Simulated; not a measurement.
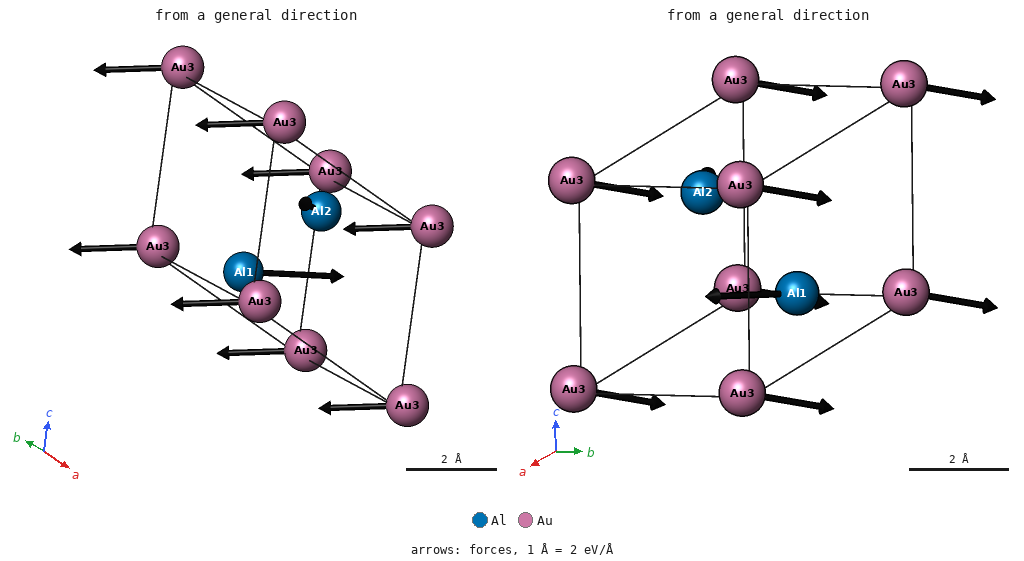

Drawn in the spheres-only manner and seen from two general directions. The wireframe shows the cell (the run's own, in a reduced setting). The arrows are the computed forces on the atoms.

System: Al$_{2}$Au. Run with an electronic-structure code, DFT PBEsol, scalar-relativistic, plane waves, PAW and these settings: a kinetic-energy cutoff of 420 eV, k-points about 0.18 Å⁻¹ apart, Gaussian smearing of 0.1 eV, no spin polarisation.

### Judging by the arrows, is the geometry relaxed?

No. The atoms still feel forces of up to about 3.9 eV/Å, far above a usual threshold of 0.01 to 0.03 eV/Å.

### Which atom feels the largest force?

Al1, about 3.9 eV/Å.

### State the average force for each kind of atom.

Mean magnitudes: about Al 2.7 eV/Å, Au 3.1 eV/Å.

Provenance: a structure as deposited in the Crystallography Open Database. The cell was then strained or its atoms displaced on purpose. It went into a calculation with the program.

Time and hardware: the PBEsol single point behind this (3 atoms in its input) took 30 s on one thread (processor not recorded). The program was a development build.
